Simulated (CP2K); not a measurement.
# A series of single points on WSi₂

System: WSi₂ (I4/mmm, 3 atoms in the cell).
Method: Kohn-Sham DFT of a periodic cell, PBEsol, GTH-PBE with UZH-TZVP basis, no spin polarisation (CP2K 2026.2).

The 6 runs differ only in the geometry, by an even scaling of the cell at fixed fractional positions. The structure derives from an entry of the Crystallography Open Database.

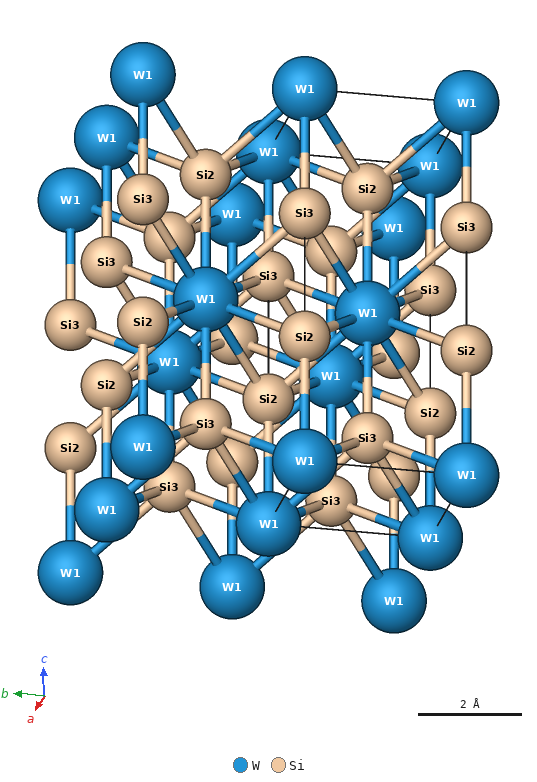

Figure 1. The structure of run 4 (ball-and-stick view of the cell 2 times as large as that of the calculation, set on its symmetry axes, repeated 2 × 2 × 1, seen at an oblique angle; atoms are numbered from 1 in the order of the input). An atom can appear more than once, as a periodic image.

### Input of run 4
```
&GLOBAL
  PROJECT si2w_eos
  RUN_TYPE ENERGY_FORCE
  PRINT_LEVEL LOW
&END GLOBAL
&FORCE_EVAL
  METHOD QS
  STRESS_TENSOR ANALYTICAL
  &DFT
    BASIS_SET_FILE_NAME BASIS_MOLOPT_UZH
    POTENTIAL_FILE_NAME POTENTIAL_UZH
    WFN_RESTART_FILE_NAME previous-RESTART.kp
    &MGRID
      CUTOFF 450
      REL_CUTOFF 60
      NGRIDS 5
    &END MGRID
    &QS
      METHOD GPW
      EPS_DEFAULT 1.0E-10
    &END QS
    &KPOINTS
      SCHEME MONKHORST-PACK 12 12 12
      GAMMA_CENTERED T
      SYMMETRY T
      SYMMETRY_BACKEND SPGLIB
    &END KPOINTS
    &SCF
      SCF_GUESS RESTART
      EPS_SCF 1.0E-6
      MAX_SCF 100
      ADDED_MOS 15
      CHOLESKY OFF
      EPS_EIGVAL 1.0E-7
      &DIAGONALIZATION ON
        ALGORITHM STANDARD
      &END DIAGONALIZATION
      &MIXING ON
        METHOD BROYDEN_MIXING
        ALPHA 0.4
        BETA 1.5
        NBUFFER 8
      &END MIXING
      &SMEAR ON
        METHOD FERMI_DIRAC
        ELECTRONIC_TEMPERATURE 580.23
      &END SMEAR
    &END SCF
    &XC
      &XC_FUNCTIONAL
        &GGA_X_PBE_SOL
        &END GGA_X_PBE_SOL
        &GGA_C_PBE_SOL
        &END GGA_C_PBE_SOL
      &END XC_FUNCTIONAL
    &END XC
    &PRINT
      &KPOINTS ON
      &END KPOINTS
      &MULLIKEN ON
      &END MULLIKEN
      &MO ON
        ENERGIES T
        OCCUPATION_NUMBERS T
        &EACH
          QS_SCF 0
        &END EACH
        ADD_LAST NUMERIC
      &END MO
    &END PRINT
  &END DFT
  &SUBSYS
    &CELL
      A 4.5566874509 0.0000000000 0.0000000000
      B 2.2598942183 3.9568015679 0.0000000000
      C -3.4082908346 -1.9784007840 2.2875498794
      PERIODIC XYZ
    &END CELL
    &COORD
      SCALED
      W   0.0000000000 0.0000000000 0.0000000000
      Si  0.6653000000 0.6653000000 0.0000000000
      Si  0.3347000000 0.3347000000 0.0000000000
    &END COORD
    &KIND W
      BASIS_SET TZVP-MOLOPT-PBE-GTH-q14
      POTENTIAL GTH-PBE-q14
    &END KIND
    &KIND Si
      BASIS_SET TZVP-MOLOPT-PBE-GTH-q4
      POTENTIAL GTH-PBE-q4
    &END KIND
    &PRINT
      &ATOMIC_COORDINATES ON
      &END ATOMIC_COORDINATES
      &CELL ON
      &END CELL
    &END PRINT
  &END SUBSYS
  &PRINT
    &FORCES ON
    &END FORCES
    &STRESS_TENSOR ON
    &END STRESS_TENSOR
  &END PRINT
&END FORCE_EVAL
```

Command:
```bash
OMP_NUM_THREADS=1 cp2k.psmp -i si2w_eos.inp -o si2w_eos.out
```

Lattice vectors (Å) and fractional positions of run 4:
```
   4.556687    0.000000    0.000000
   2.259894    3.956802    0.000000
  -3.408291   -1.978401    2.287550
W   0.000000  0.000000  0.000000
Si  0.665300  0.665300  0.000000
Si  0.334700  0.334700  0.000000
```

Run 3 differs from it as follows:
```diff
-      A 4.5566874509 0.0000000000 0.0000000000
-      B 2.2598942183 3.9568015679 0.0000000000
-      C -3.4082908346 -1.9784007840 2.2875498794
+      A 4.4963268676 0.0000000000 0.0000000000
+      B 2.2299583197 3.9043874286 0.0000000000
+      C -3.3631425936 -1.9521937143 2.2572476375
```

### Results, with one run withheld

```csv
run,volume per atom (Å³),"free energy per atom, from the lowest run given (meV)",pressure (GPa)
1,12.670,32.59,15.90
2,12.939,10.99,9.88
3,13.209,?,?
4,13.748,0.00,−4.74
5,14.018,11.32,−8.65
6,14.287,28.89,−12.17
```

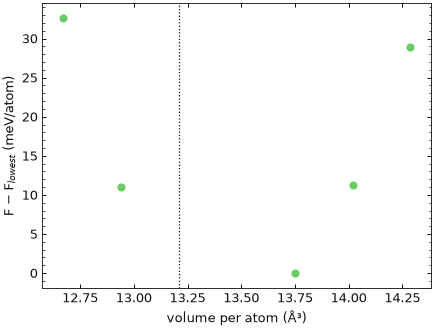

Figure 2. Free energy per atom of the runs given; the dotted line marks run 3.

Estimate the energy of run 3 from the others.

A cubic polynomial in V^(−2/3) (the Birch–Murnaghan form), fitted to the 5 runs given, misses them by at most 0.02 meV per atom. With x = V^(−2/3) − 0.17631 Å⁻², it reads F = −4.2801 − 632.59 x + 6.9963e+05 x² + 8.1044e+05 x³ (meV per atom). At run 3 it gives −1.03 meV per atom, and the run itself gives −1.01. The slope of the fit gives a pressure −dF/dV of 4.47 GPa there, and the run prints 4.47 GPa. The fit has its minimum at 13.456 Å³ per atom, where V d²F/dV² gives 232 GPa. Cell shape and fractional positions are held, so this is the stiffness under even scaling; the relaxed bulk modulus wasn't computed.

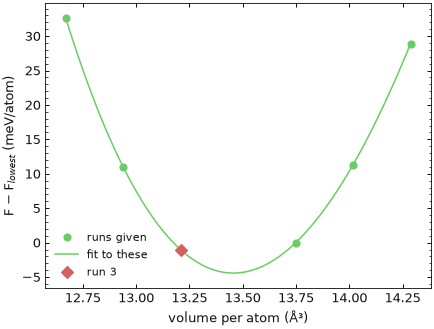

Figure 3. The fit and the withheld run.

### Some lines of the output (run 3)
```
[...]
 CELL| Volume [angstrom^3]:                                            39.626890
 CELL_REF| Volume [angstrom^3]:                                        39.626890
                        Smear method:                                FERMI_DIRAC
  Step     Update method      Time    Convergence         Total energy    Change
  Fermi energy:                                                 0.49934290923306
  Total energy:                                               -75.98046923043181
  Total energy (extrapolated to T->0):                        -75.98043451603607
 MO| E(Fermi):            0.499343 a.u.         13.587812 eV
 MO| Band gap:            0.108103 a.u.          2.941642 eV
 MO| Band gap:            0.139806 a.u.          3.804319 eV
 MO| Band gap:            0.136722 a.u.          3.720405 eV
 MO| Band gap:            0.118730 a.u.          3.230806 eV
 MO| Band gap:            0.125386 a.u.          3.411933 eV
```

Notes: Spin–orbit coupling is left out, which matters for W.

Run times: 6 timed runs behind this (PBEsol single point; inputs of 3 atoms) took 4.6 to 5.5 min of wall time each (median 4.9 min), on one thread of Arm Neoverse N1. The hosts were shared with other jobs.
